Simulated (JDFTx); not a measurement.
# Geometry relaxation, with input and output: Fe (part 2 of 2)

Continued. System: Fe (Im-3m, 1 atom in the cell). Method: Kohn-Sham DFT of a periodic cell, PBE, SPMS-PBE-1.0, spin-polarised (JDFTx 1.7.0 (patched build)); cutoff 1360.57 eV, 8×8×8 k-mesh, fermi-dirac of 0.05 eV, collinear spins. The structure derives from an entry of the Crystallography Open Database.

Geometry of the input (Å; fractional positions):
```
-1.4430  1.4430  1.4430
1.4430  -1.4430  1.4430
1.4430  1.4430  -1.4430
Fe 0.0000  0.0000  0.0000
```

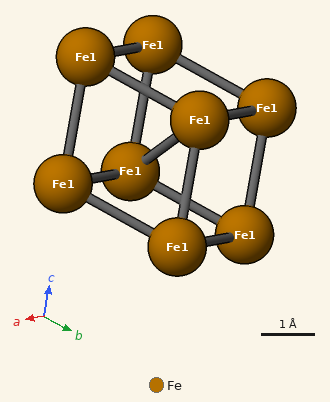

The geometry at step 3 of the log (ball-and-stick view of the cell of the calculation, seen at an oblique angle; atoms are numbered from 1 in the order of the input).

**Log, continued**
```
-------- Electronic minimization -----------
Will mix electronic density at each iteration.
	FillingsUpdate:  mu: +0.690545082  nElectrons: 16.000000  magneticMoment: [ Abs: 2.49063  Tot: +2.33447 ]
	FillingsUpdate:  mu: +0.717335850  nElectrons: 16.000000  magneticMoment: [ Abs: 2.57050  Tot: +2.41026 ]
SCF: Cycle:  0   F: -114.614040368214532   dF: -3.917e-04   |Residual|: 1.098e-02   |deigs|: 2.392e-04
	FillingsUpdate:  mu: +0.718982000  nElectrons: 16.000000  magneticMoment: [ Abs: 2.52380  Tot: +2.36703 ]
SCF: Cycle:  1   F: -114.614068499637170   dF: -2.813e-05   |Residual|: 2.899e-03   |deigs|: 1.231e-03
	FillingsUpdate:  mu: +0.719017726  nElectrons: 16.000000  magneticMoment: [ Abs: 2.50534  Tot: +2.35753 ]
SCF: Cycle:  2   F: -114.614070005418142   dF: -1.506e-06   |Residual|: 4.159e-04   |deigs|: 2.899e-04
	FillingsUpdate:  mu: +0.719040785  nElectrons: 16.000000  magneticMoment: [ Abs: 2.50418  Tot: +2.35726 ]
SCF: Cycle:  3   F: -114.614070038293448   dF: -3.288e-08   |Residual|: 1.751e-04   |deigs|: 1.788e-05
	FillingsUpdate:  mu: +0.719043332  nElectrons: 16.000000  magneticMoment: [ Abs: 2.50416  Tot: +2.35728 ]
SCF: Cycle:  4   F: -114.614070042644201   dF: -4.351e-09   |Residual|: 8.325e-05   |deigs|: 6.292e-06
	FillingsUpdate:  mu: +0.719048554  nElectrons: 16.000000  magneticMoment: [ Abs: 2.50408  Tot: +2.35726 ]
SCF: Cycle:  5   F: -114.614070043540849   dF: -8.966e-10   |Residual|: 1.763e-05   |deigs|: 5.679e-06
	FillingsUpdate:  mu: +0.719049405  nElectrons: 16.000000  magneticMoment: [ Abs: 2.50408  Tot: +2.35724 ]
SCF: Cycle:  6   F: -114.614070043652092   dF: -1.112e-10   |Residual|: 6.637e-06   |deigs|: 6.755e-06
SCF: Converged (|Delta E|<1.000000e-09 for 2 iters).

Setting wave functions to eigenvectors of Hamiltonian
# Lattice vectors:
R =
[     -2.69201      2.69201      2.69201  ]
[      2.69201     -2.69201      2.69201  ]
[      2.69201      2.69201     -2.69201  ]
unit cell volume = 78.0355

# Strain tensor in Cartesian coordinates:
[   -0.0127841            0            0  ]
[            0   -0.0127841            0  ]
[            0            0   -0.0127841  ]

# Stress tensor in Cartesian coordinates [Eh/a0^3]:
[ -3.19894e-05            0            0  ]
[            0 -3.19894e-05            0  ]
[            0            0 -3.19894e-05  ]

# Ionic positions in lattice coordinates:
ion Fe   0.000000000000000   0.000000000000000   0.000000000000000 1

# Forces in Cartesian coordinates:
force Fe   0.000000000000000  -0.000000000000000  -0.000000000000000 1

# Energy components:
   Eewald =      -86.5192075086220456
       EH =       24.2606004244937878
     Eloc =      -52.8375338775771723
      Enl =      -32.4381979207451749
      Exc =      -15.6061550166484491
 Exc_core =        2.5012157247602094
       KE =       46.0254463997011882
-------------------------------------
     Etot =     -114.6138317746376458
       TS =        0.0002382690144433
-------------------------------------
        F =     -114.6140700436520916

LatticeMinimize: Iter:   2  F: -114.614070043652092  |grad|_K:  9.989e-04  alpha:  1.000e+00  linmin:  1.000e+00

#--- Lowdin population analysis ---
# oxidation-state Fe +0.223
# magnetic-moments Fe +2.444

-------- Electronic minimization -----------
Will mix electronic density at each iteration.
	FillingsUpdate:  mu: +0.719049405  nElectrons: 16.000000  magneticMoment: [ Abs: 2.51709  Tot: +2.36948 ]
	FillingsUpdate:  mu: +0.714552764  nElectrons: 16.000000  magneticMoment: [ Abs: 2.50423  Tot: +2.35724 ]
SCF: Cycle:  0   F: -114.614075421383831   dF: -9.487e-06   |Residual|: 1.199e-03   |deigs|: 1.528e-05
	FillingsUpdate:  mu: +0.714299756  nElectrons: 16.000000  magneticMoment: [ Abs: 2.50865  Tot: +2.36060 ]
SCF: Cycle:  1   F: -114.614076014680577   dF: -5.933e-07   |Residual|: 2.740e-04   |deigs|: 2.002e-04
	FillingsUpdate:  mu: +0.714304042  nElectrons: 16.000000  magneticMoment: [ Abs: 2.51006  Tot: +2.36114 ]
SCF: Cycle:  2   F: -114.614076032036806   dF: -1.736e-08   |Residual|: 6.023e-05   |deigs|: 2.788e-05
	FillingsUpdate:  mu: +0.714301479  nElectrons: 16.000000  magneticMoment: [ Abs: 2.51040  Tot: +2.36131 ]
SCF: Cycle:  3   F: -114.614076032899519   dF: -8.627e-10   |Residual|: 2.058e-05   |deigs|: 7.214e-06
	FillingsUpdate:  mu: +0.714301226  nElectrons: 16.000000  magneticMoment: [ Abs: 2.51041  Tot: +2.36132 ]
SCF: Cycle:  4   F: -114.614076032978048   dF: -7.853e-11   |Residual|: 9.122e-06   |deigs|: 5.979e-06
SCF: Converged (|Delta E|<1.000000e-09 for 2 iters).

Setting wave functions to eigenvectors of Hamiltonian
# Lattice vectors:
R =
[     -2.69667      2.69667      2.69667  ]
[      2.69667     -2.69667      2.69667  ]
[      2.69667      2.69667     -2.69667  ]
unit cell volume = 78.4408

# Strain tensor in Cartesian coordinates:
[   -0.0110779            0            0  ]
[            0   -0.0110779            0  ]
[            0            0   -0.0110779  ]

# Stress tensor in Cartesian coordinates [Eh/a0^3]:
[  1.99964e-06            0            0  ]
[            0  1.99964e-06            0  ]
[            0            0  1.99964e-06  ]

# Ionic positions in lattice coordinates:
ion Fe   0.000000000000000   0.000000000000000   0.000000000000000 1

# Forces in Cartesian coordinates:
force Fe   0.000000000000000   0.000000000000000  -0.000000000000000 1

# Energy components:
   Eewald =      -86.3699357592562791
       EH =       24.3416086485273482
     Eloc =      -53.0659015485326648
      Enl =      -32.4389095248455632
      Exc =      -15.6044445549494242
 Exc_core =        2.5012157958078336
       KE =       46.0225331421713477
-------------------------------------
     Etot =     -114.6138338010774191
       TS =        0.0002422319006223
-------------------------------------
        F =     -114.6140760329780477

LatticeMinimize: Iter:   3  F: -114.614076032978048  |grad|_K:  6.276e-05  alpha:  1.000e+00  linmin:  1.000e+00

#--- Lowdin population analysis ---
# oxidation-state Fe +0.224
# magnetic-moments Fe +2.449

-------- Electronic minimization -----------
Will mix electronic density at each iteration.
	FillingsUpdate:  mu: +0.714301226  nElectrons: 16.000000  magneticMoment: [ Abs: 2.50972  Tot: +2.36067 ]
	FillingsUpdate:  mu: +0.714536775  nElectrons: 16.000000  magneticMoment: [ Abs: 2.51040  Tot: +2.36132 ]
SCF: Cycle:  0   F: -114.614076056463375   dF: -2.519e-08   |Residual|: 6.249e-05   |deigs|: 3.651e-06
	FillingsUpdate:  mu: +0.714549413  nElectrons: 16.000000  magneticMoment: [ Abs: 2.51015  Tot: +2.36112 ]
SCF: Cycle:  1   F: -114.614076059639970   dF: -3.177e-09   |Residual|: 1.487e-05   |deigs|: 1.024e-05
	FillingsUpdate:  mu: +0.714550527  nElectrons: 16.000000  magneticMoment: [ Abs: 2.51006  Tot: +2.36108 ]
SCF: Cycle:  2   F: -114.614076059710086   dF: -7.012e-11   |Residual|: 2.267e-06   |deigs|: 3.938e-06
	FillingsUpdate:  mu: +0.714550431  nElectrons: 16.000000  magneticMoment: [ Abs: 2.51005  Tot: +2.36108 ]
SCF: Cycle:  3   F: -114.614076059718300   dF: -8.214e-12   |Residual|: 8.342e-07   |deigs|: 5.105e-06
SCF: Converged (|Delta E|<1.000000e-09 for 2 iters).

Setting wave functions to eigenvectors of Hamiltonian
# Lattice vectors:
R =
[     -2.69642      2.69642      2.69642  ]
[      2.69642     -2.69642      2.69642  ]
[      2.69642      2.69642     -2.69642  ]
unit cell volume = 78.4193

# Strain tensor in Cartesian coordinates:
[    -0.011168            0            0  ]
[            0    -0.011168            0  ]
[            0            0    -0.011168  ]

# Stress tensor in Cartesian coordinates [Eh/a0^3]:
[  3.80027e-07            0            0  ]
[            0  3.80027e-07            0  ]
[            0            0  3.80027e-07  ]

# Ionic positions in lattice coordinates:
ion Fe   0.000000000000000   0.000000000000000   0.000000000000000 1

# Forces in Cartesian coordinates:
force Fe  -0.000000000000000   0.000000000000000  -0.000000000000000 1

# Energy components:
   Eewald =      -86.3778076342613161
       EH =       24.3373341369432801
     Eloc =      -53.0538560166137572
      Enl =      -32.4388732407267497
      Exc =      -15.6045336502807910
 Exc_core =        2.5012157918933218
       KE =       46.0226865365504025
-------------------------------------
     Etot =     -114.6138340764956070
       TS =        0.0002419832226933
-------------------------------------
        F =     -114.6140760597183004

LatticeMinimize: Iter:   4  F: -114.614076059718300  |grad|_K:  1.192e-05  alpha:  1.000e+00  linmin: -1.000e+00

#--- Lowdin population analysis ---
# oxidation-state Fe +0.224
# magnetic-moments Fe +2.449

-------- Electronic minimization -----------
Will mix electronic density at each iteration.
	FillingsUpdate:  mu: +0.714550431  nElectrons: 16.000000  magneticMoment: [ Abs: 2.50991  Tot: +2.36095 ]
	FillingsUpdate:  mu: +0.714597005  nElectrons: 16.000000  magneticMoment: [ Abs: 2.51005  Tot: +2.36108 ]
SCF: Cycle:  0   F: -114.614076059669770   dF: -2.717e-10   |Residual|: 1.183e-05   |deigs|: 4.460e-06
	FillingsUpdate:  mu: +0.714599276  nElectrons: 16.000000  magneticMoment: [ Abs: 2.51000  Tot: +2.36104 ]
SCF: Cycle:  1   F: -114.614076060505283   dF: -8.355e-10   |Residual|: 3.597e-06   |deigs|: 9.190e-05
SCF: Converged (|Delta E|<1.000000e-09 for 2 iters).

Setting wave functions to eigenvectors of Hamiltonian
# Lattice vectors:
R =
[     -2.69637      2.69637      2.69637  ]
[      2.69637     -2.69637      2.69637  ]
[      2.69637      2.69637     -2.69637  ]
unit cell volume = 78.4151

# Strain tensor in Cartesian coordinates:
[   -0.0111857            0            0  ]
[            0   -0.0111857            0  ]
[            0            0   -0.0111857  ]

# Stress tensor in Cartesian coordinates [Eh/a0^3]:
[  7.36983e-08            0            0  ]
[            0  7.36983e-08            0  ]
[            0            0  7.36983e-08  ]

# Ionic positions in lattice coordinates:
ion Fe   0.000000000000000   0.000000000000000   0.000000000000000 1

# Forces in Cartesian coordinates:
force Fe  -0.000000000000000  -0.000000000000000   0.000000000000000 1

# Energy components:
   Eewald =      -86.3793558058336828
       EH =       24.3364993960794038
     Eloc =      -53.0514944004865754
      Enl =      -32.4388705572269274
      Exc =      -15.6045525156842366
 Exc_core =        2.5012157911529864
       KE =       46.0227239687676644
-------------------------------------
     Etot =     -114.6138341232313707
       TS =        0.0002419372739131
-------------------------------------
        F =     -114.6140760605052833

LatticeMinimize: Iter:   5  F: -114.614076060505283  |grad|_K:  2.312e-06  alpha:  1.000e+00  linmin: -1.000e+00
LatticeMinimize: Converged (|Delta F|<1.000000e-06 for 2 iters).

#--- Lowdin population analysis ---
# oxidation-state Fe +0.224
# magnetic-moments Fe +2.449

Dumping 'run.eigStats' ...
	eMin: -2.506110 at state 0 ( [ +0.000000 +0.000000 +0.000000 ] spin 1 )
	HOMO: +0.714486 at state 28 ( [ +0.500000 +0.500000 +0.500000 ] spin 1 )
	mu  : +0.714599
	LUMO: +0.715884 at state 27 ( [ +0.375000 +0.500000 +0.500000 ] spin 1 )
	eMax: +2.125892 at state 21 ( [ +0.250000 +0.250000 +0.250000 ] spin 1 )
	HOMO-LUMO gap: +0.001399
	Optical gap  : +0.014209 at state 42 ( [ +0.125000 +0.125000 -0.125000 ] spin -1 )
Done!
```

**Trajectory as extended XYZ (Å, eV, eV/Å), 6 frames, from step=0 to step=5**
```
1
Lattice="-1.4430 1.4430 1.4430 1.4430 -1.4430 1.4430 1.4430 1.4430 -1.4430" Properties=species:S:1:pos:R:3:forces:R:3 step=0 energy=-3118.80107
Fe    0.0000    0.0000    0.0000    0.0000   0.0000   0.0000
1
Lattice="-1.4398 1.4398 1.4398 1.4398 -1.4398 1.4398 1.4398 1.4398 -1.4398" Properties=species:S:1:pos:R:3:forces:R:3 step=1 energy=-3118.80337
Fe    0.0000    0.0000    0.0000    0.0000   0.0000   0.0000
1
Lattice="-1.4246 1.4246 1.4246 1.4246 -1.4246 1.4246 1.4246 1.4246 -1.4246" Properties=species:S:1:pos:R:3:forces:R:3 step=2 energy=-3118.80773
Fe    0.0000    0.0000    0.0000    0.0000   0.0000   0.0000
1
Lattice="-1.4270 1.4270 1.4270 1.4270 -1.4270 1.4270 1.4270 1.4270 -1.4270" Properties=species:S:1:pos:R:3:forces:R:3 step=3 energy=-3118.80789
Fe    0.0000    0.0000    0.0000    0.0000   0.0000   0.0000
1
Lattice="-1.4269 1.4269 1.4269 1.4269 -1.4269 1.4269 1.4269 1.4269 -1.4269" Properties=species:S:1:pos:R:3:forces:R:3 step=4 energy=-3118.80789
Fe    0.0000    0.0000    0.0000    0.0000   0.0000   0.0000
1
Lattice="-1.4269 1.4269 1.4269 1.4269 -1.4269 1.4269 1.4269 1.4269 -1.4269" Properties=species:S:1:pos:R:3:forces:R:3 step=5 energy=-3118.80789
Fe    0.0000    0.0000    0.0000    0.0000   0.0000   0.0000
```

**Summary**

| quantity | value |
| --- | --- |
| outcome | converged |
| space group (tolerance 0.01 Å) | Im-3m (229) |
| electrons treated | 16 |
| free energy | −3118.8079 eV |
| Fermi energy | 19.445 eV |
| gap on the k-point mesh | none (metallic) |
| net moment of the cell | 2.36 μB |
| integrated absolute moment | 2.51 μB |
| pressure | 0.00 GPa |
| final volume | 11.62 Å³ |
| largest force (length of the vector) at the end | under 0.001 eV/Å |
| final cell | a = 2.471 Å, b = 2.471 Å, c = 2.471 Å, α = 109.47°, β = 109.47°, γ = 109.47° |
| hardware | 1 thread of Intel Xeon (Granite Rapids), 32 GiB of memory available, shared host |

**Remarks**

Points of doubt noted for this run: coarse mesh.
